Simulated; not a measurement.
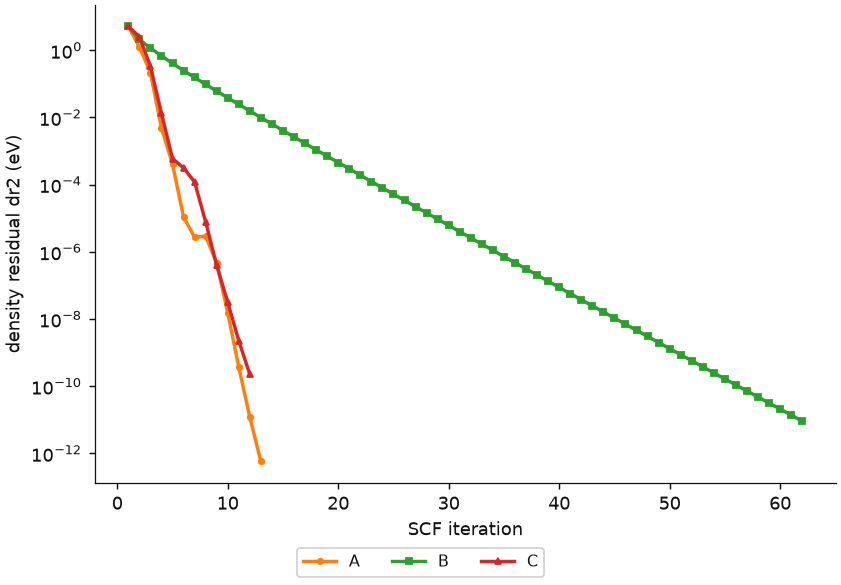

Convergence of one system under several settings.
The run: MoP$_{4}$ (C2/c, 10 atoms in the cell), by DFT, r2SCAN, PAW, plane waves, scalar-relativistic; cutoff 500 eV, 4×4×4 k-mesh, Fermi–Dirac smearing of 0.05 eV, collinear spins.
Iteration limit: 100.

A: Broyden, beta 0.7, preconditioner local_kerker
B: linear mixing, beta 0.2, no preconditioner
C: Anderson, beta 0.8, backtracking line search

Question: Which runs converged, and in how many iterations?

Answer: Run C converged in 12 iterations. Run A converged in 13 iterations. Run B converged in 62 iterations.

The converged runs agree in energy within 1 meV per atom.

Time and hardware: 3 timed runs behind this (inputs of 10 atoms) needed 55 s to 3.3 min of wall time each, on 2 threads of Arm Neoverse V1. The hosts were shared with other jobs. The program was a development build.
